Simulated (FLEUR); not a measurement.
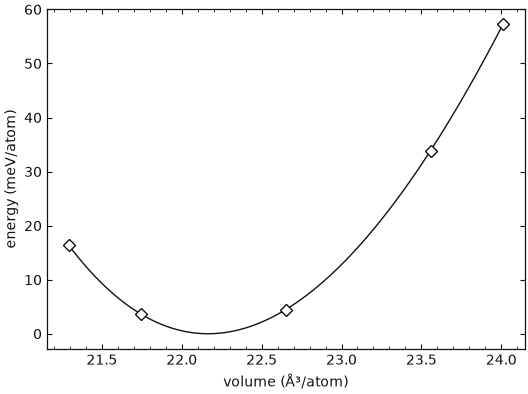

Plotted: energy against volume.

Computed with FLEUR MaX-R8.1 (later development tree): all-electron LAPW DFT, no spin polarisation; energies at scaled volumes of the given cell, shape and fractions fixed, counted from the fit's minimum, third-order Birch-Murnaghan fit. Level: LDA.

> For which of these solids was it computed?
A. TePt, R-3m (No. 166)
B. NbRh, P4/mmm (No. 123)
C. Sb, P2_1/m (No. 11)

A, TePt: energy from 3.64 meV/atom to 57.21 meV/atom, V0 22.16 Å³/atom, B0 141 GPa. The others give: NbRh, energy from 3.00 meV/atom to 78.75 meV/atom, V0 15 Å³/atom, B0 259 GPa; Sb, energy from 0.02 meV/atom to 71.04 meV/atom, V0 28.16 Å³/atom, B0 63.7 GPa.

For NbRh, limits of the calculation: the atomic fractions, and in a volume scan the shape, are frozen while scaling, which makes layered, chain and framework solids too stiff.

For Sb, limits of the calculation: the fit and the printed pressures may not fully agree, or the minimum may lie near the end of the range; the atomic fractions, and in a volume scan the shape, are frozen while scaling, which makes layered, chain and framework solids too stiff.

For TePt, limits of the calculation: spin-orbit coupling left out, heavy elements; the atomic fractions, and in a volume scan the shape, are frozen while scaling, which makes layered, chain and framework solids too stiff.
